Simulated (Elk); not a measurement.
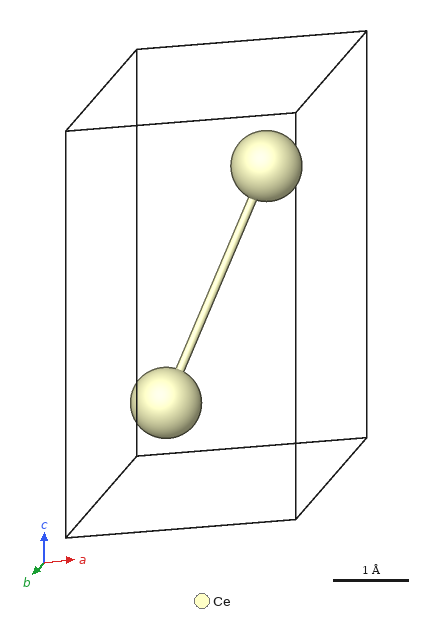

Crystal structure, ball-and-stick style, seen from a general direction. One conventional unit cell is framed, with atoms on its boundary repeated.

> Give the number of atoms in the outlined cell.

2 (cerium), counting shared atoms by their share.

> Lattice type?

Primitive hexagonal.

> Which space group does it belong to?

P6_3/mmc (No. 194), with Ce on 2c.

> Structure type?

Hexagonal close-packed (Mg type).

> In how many dimensions do the bonds extend?

The bonds build a three-dimensional framework.

Starting structure: a structure listed in the Materials Project. Earlier steps of the study may have refined or changed the cell and positions. A calculation with Elk used it as input.

Time and hardware: the Elk run behind this (2 atoms in its input) took 41 s on one thread of Arm Neoverse V1. Launch command: `OMP_NUM_THREADS=1 elk`. The host was shared with other jobs, which can slow a run.
